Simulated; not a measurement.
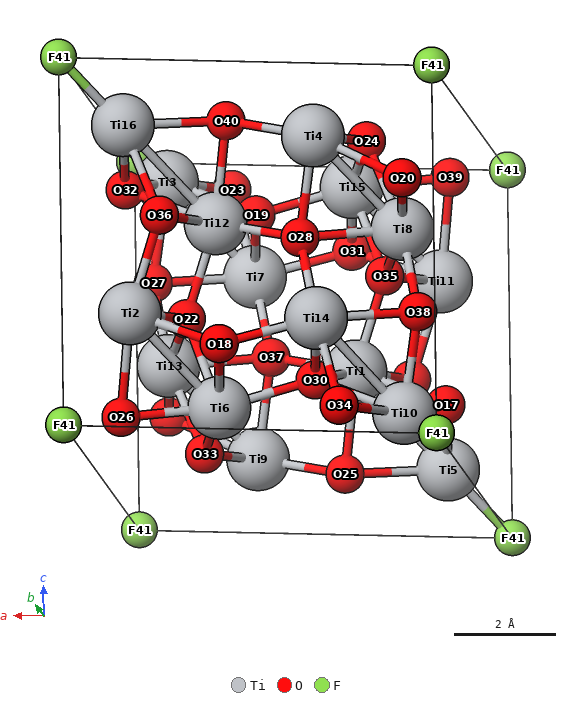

**Figure 1.** The input geometry (ball-and-stick view of the cell of the calculation, seen at an oblique angle; atoms are numbered from 1 in the order of the input). An atom can appear more than once, as a periodic image.

**Ti16O24F: single-point calculation (part 1 of 3)**

Ti16O24F (defect cell, 41 atoms in the cell), computed with DFT PBE, scalar-relativistic, plane waves, PAW.

The structure derives from a Materials Project entry. The run did not end well. Figures and captions count atoms from 1; the log counts them from 0 in places.

## Log
```
Engine: dft, aarch64-unknown-linux-gnu
Pseudopotentials: kind: paw
Pseudopotential: Ti, paw, valence charge 12, recommended cutoff 420 eV (normal), Ti.paw
Pseudopotential: O, paw, valence charge 6, recommended cutoff 420 eV (normal), O.paw
Pseudopotential: F, paw, valence charge 7, recommended cutoff 420 eV (normal), F.paw
Functional definition: PBE
  parameter kappa = 0.804
  parameter beta = 0.06672455060314922
  exchange = pbe_x(kappa = kappa, mu = beta*pi^2/3)
  correlation = pbe_c(beta = beta)
Crystal: 41 atoms, lattice volume = 414.885 Å³
Basis set: ecut = 420 eV, 8121 PW (Γ), exchange–correlation on 100×100×100 points (8 copies of the dense FFT grid, shifted against one another)
Bands: 213, of which v1, the nominal top of the filled ones, is band 172 counted from 1 (171 counted from 0)
Symmetry: 1 space group operations
Space group: P1 (ITA 1), of the structure as read, at distance tolerance 7.5e-5 Å
Magnetic group: BNS 1.1 (UNI 1), of the structure as read, at distance tolerance 7.5e-5 Å
k-points: 14 of 27 (time reversal used)
Non-local potential: Ti, projectors of the file, l = 0: 3, l = 1: 2, l = 2: 3, l = 3: 1
Non-local potential: O, projectors of the file, l = 0: 2, l = 1: 2, l = 2: 1
Non-local potential: F, projectors of the file, l = 0: 2, l = 1: 2, l = 2: 1
PAW form: soft (Blöchl's): semilocal exchange-correlation on the pseudo side does not see the compensation charge
PAW one-centre angular grid: Ti, 590 points (default); XC on 64 Gauss nodes
PAW one-centre angular grid: O, 110 points (default); XC on 64 Gauss nodes
PAW one-centre angular grid: F, 110 points (default); XC on 64 Gauss nodes
Initial density: superposition of atomic densities (chi_scale 0.1, normalization cell, long waves kept (reshape's long-wave potential 0.31 eV rms))
Starting moments: Σ|m| = 1 μB on 5 of 41 sites
Initial wavefunctions: pseudopotential atomic-orbital guess
Functional: x = pbe(κ = 0.804, μ = 0.2195149727645171), c = pbe(β = 0.06672455060314922)
```

Run time: a run of the calculation behind this (41 atoms in its input) was stopped at its time limit after 30 min of wall time on 4 threads of Arm Neoverse V1, with a peak memory of 5.3 GiB. Launch command: `dft run input.yaml --threads 4 --pin off --max-ram 10240MiB --backend cpu --events-out ev --progress --plain --runs-dir out`. The host was shared, and the program was a development build.
